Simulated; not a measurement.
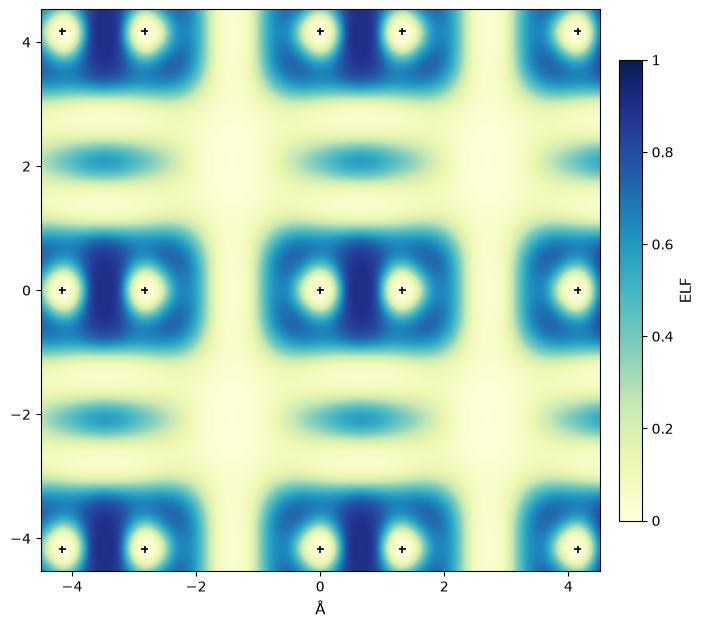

The electron localisation function on a plane through atoms (crosses mark nuclei in the plane).

All numbers below come from DFT r2SCAN, scalar-relativistic, plane waves, PAW.

Candidates:
A. C, a = 4.82 Å, b = 4.82 Å, c = 4.15 Å, α = 90.00°, β = 90.00°, γ = 120.00°. Space group P6/mmm.
B. SiO$_{2}$, a = 10.50 Å, b = 3.45 Å, c = 6.19 Å, α = 90.00°, β = 105.48°, γ = 90.00°. Space group C2/m.

> Which candidate gave the map?

Candidate A: C on the (110) plane of the conventional cell, which holds C. C–C (1.32 Å): the ELF peaks at about 0.90 between the atoms.

Cost: of two timed runs behind this (r2SCAN cell relaxation), the shorter took 42 s of wall time and the longer 73 s, on 2 threads of Arm Neoverse V2. Shared hosts; development build.
